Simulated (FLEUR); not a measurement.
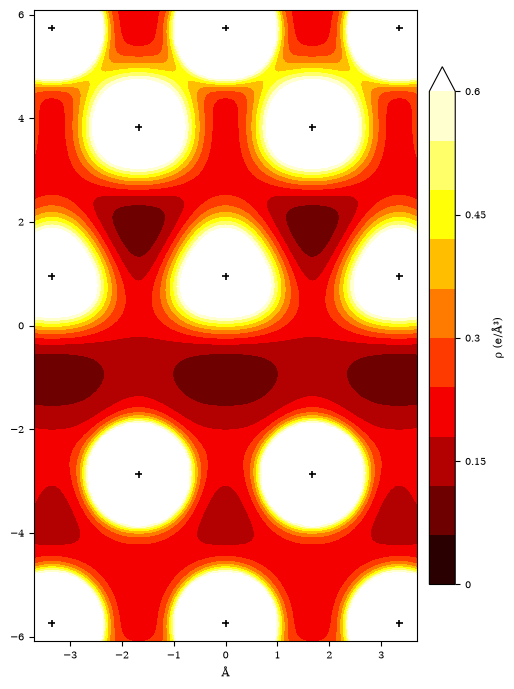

The electron density on a plane through atoms (crosses mark nuclei in the plane).

Method: Kohn-Sham DFT of a periodic cell, PBEsol, all-electron (FLEUR MaX-R8.1 (later development tree)).

Candidates:
A. NbP, a = 3.35 Å, b = 3.35 Å, c = 11.48 Å, α = 90.00°, β = 90.00°, γ = 90.00°. Space group I4₁md; a structure from a database of computed crystals, not necessarily the ambient phase.
B. SiNi, a = 2.94 Å, b = 3.28 Å, c = 4.68 Å, α = 90.00°, β = 90.00°, γ = 90.00°. Space group Pmmn; a structure from a database of computed crystals, not necessarily the ambient phase; spin-polarised.
C. SrFeO₃, a = 3.83 Å, b = 3.83 Å, c = 3.83 Å, α = 90.00°, β = 90.00°, γ = 90.00°. Space group Pm-3m; a structure from a database of computed crystals, not necessarily the ambient phase; spin-polarised.

> Which system is this?

Candidate A: NbP on the (010) plane of the conventional cell, which holds Nb and P. Nb–P (2.55 Å): ρ at the midpoint is about 0.43 e/Å³.

Of two of the runs behind this (PBEsol single point; inputs of 4 to 5 atoms), the shorter took 2.7 min of wall time and the longer 4.5 min, on 4 MPI ranks of AMD EPYC 9R45 (Zen 5) or Intel Xeon 6975P-C (Granite Rapids). The hosts were shared with other jobs.
